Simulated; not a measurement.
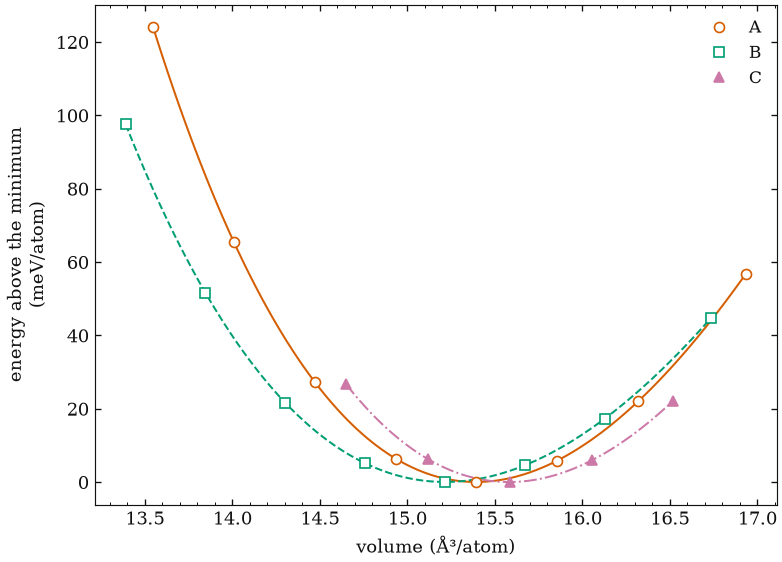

Plotted: energy above the minimum against volume, with one curve for each compound, for TaAl₃, TaGa₃ and TiGa₃ (all in space group I4/mmm (No. 139)). The labels are replaced by letters.

Method: third-order Birch-Murnaghan fit to density functional energies at scaled volumes of the given relaxed cell, shape and atoms relaxed at each volume (as far as symmetry leaves them free); energies count from the fitted minimum; plane waves with PAW datasets, Γ-centred k mesh. Level: PBEsol, no spin polarisation.

```json
{"setting": "wave cutoff", "value": "420 eV"}
{"setting": "k mesh", "value": "16×16×16"}
{"setting": "occupations", "value": "Gaussian"}
{"setting": "smearing width", "value": "0.1 eV"}
```

> Which letter stands for which compound?

A: TaGa3; B: TiGa3; C: TaAl3.

Timing: 21 of the runs behind this (inputs of 4 atoms) took 43 s to 3.4 min of wall time each (median 1.7 min), on 1 to 2 threads of various AMD EPYC, Arm Neoverse and Intel Xeon processors. The hosts were shared, and the program was a development build.
